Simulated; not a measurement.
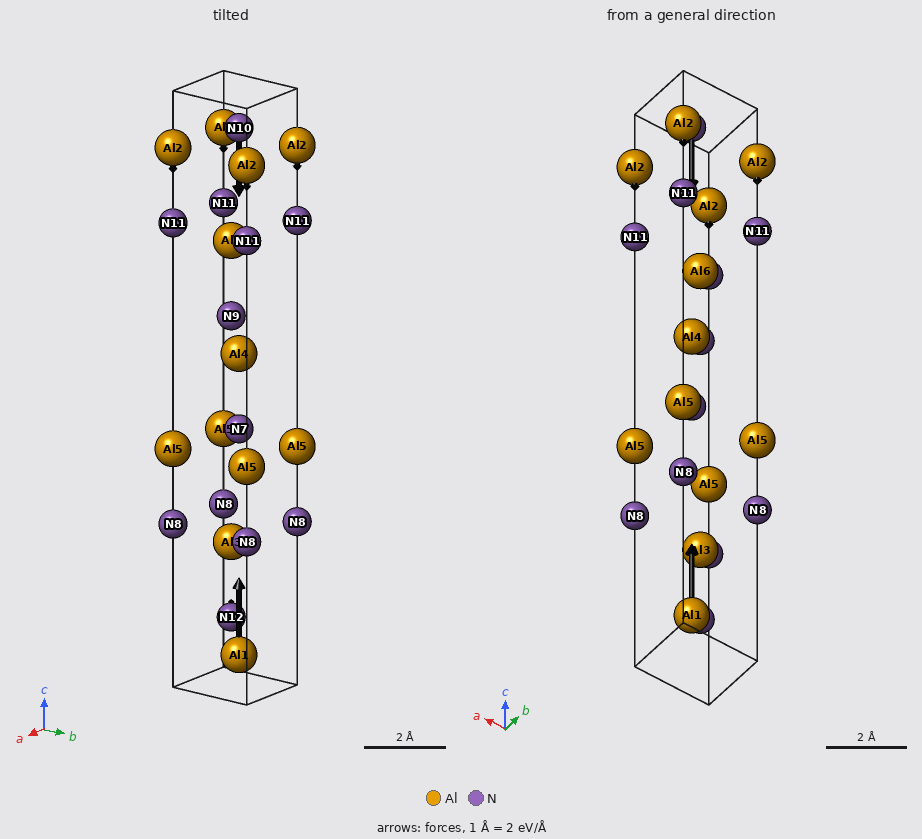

The image is a spheres-only drawing of a crystal, viewed slightly off an axis and from a general direction. One simulation cell is framed, with atoms on its boundary repeated. The arrows are the computed forces on the atoms.

System: AlN. Computational set-up: DFT PBE, scalar-relativistic, plane waves, PAW, a kinetic-energy cutoff of 420 eV, k-grid 8×8×2, Gaussian smearing of 0.05 eV, no spin polarisation.

Could this be the end point of a relaxation?

No. The atoms still feel forces of up to about 3.1 eV/Å, far above a usual threshold of 0.01 to 0.03 eV/Å.

The structure was taken from a structure listed in the Materials Project. The crystal was then opened or pressed together across a cut. The program was used for an electronic-structure calculation on it.

The PBE single point behind this (12 atoms in its input) took 3 s of wall time on 2 threads of Intel Xeon Platinum 8488C (Sapphire Rapids), with a peak memory of 0.41 GiB. The host was shared, so the time is rough. The program was a development build.
